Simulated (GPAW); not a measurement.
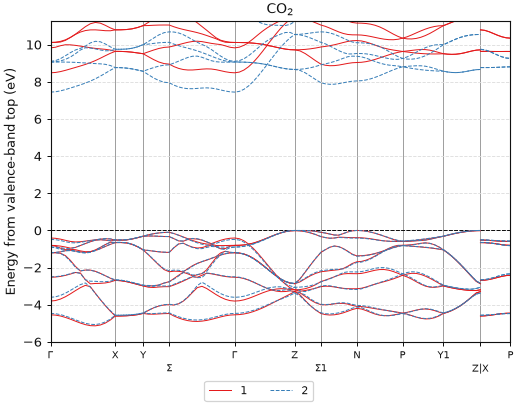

Band structures of CO₂, space group I-42d, 6 atoms in the primitive cell (a = 3.949 Å, c = 6.028 Å (tetragonal axes)), by two methods on the same cell. Each is counted from its own valence-band top.

Which curve is which? The methods: LDA, r2SCAN.

1 is r2SCAN; 2 is LDA. r2SCAN gives a gap of 8.49 eV along the path and LDA gives a gap of 7.45 eV along the path.

Settings. r2SCAN: GPAW PAW data sets (gpaw-data 1.2.1), no spin polarisation, no spin-orbit coupling, 6×6×6 k mesh, 800 eV cutoff, Fermi-Dirac smearing of 0.05 eV (GPAW). LDA: the program's PAW data sets (release 1.2.1) made for this functional, no spin polarisation, no spin-orbit coupling, 6×6×6 k mesh, 800 eV cutoff, Fermi-Dirac smearing of 0.05 eV (GPAW 26.7.0).

In reduced coordinates of the cell that was run, X is (0.5, −0.5, 0), Y is (0.5, −0.5, 0.215), Σ is (0.357, −0.357, 0.357), Z is (0.5, 0.5, −0.5), Σ1 is (0.643, 0.357, −0.357), N is (0.5, 0, 0), P is (0.75, −0.25, −0.25) and Y1 is (0.785, 0.215, −0.5). The cell is at −13 GPa in LDA and −7 GPa in r2SCAN. LDA, GGA and most meta-GGA functionals understate gaps. The cell comes from a database of computed structures, and whether it is the stable form of this composition wasn't checked. r2SCAN: the PAW data sets were made with another functional.

Wall-clock times with 6 atoms in the input: LDA band structure, 2.3 min on one thread of Arm Neoverse V2; r2SCAN band structure, 9.1 min on one thread of Arm Neoverse V1. The times give a sense of scale, and aren't a controlled comparison. The hosts were shared with other jobs, which can slow a run.
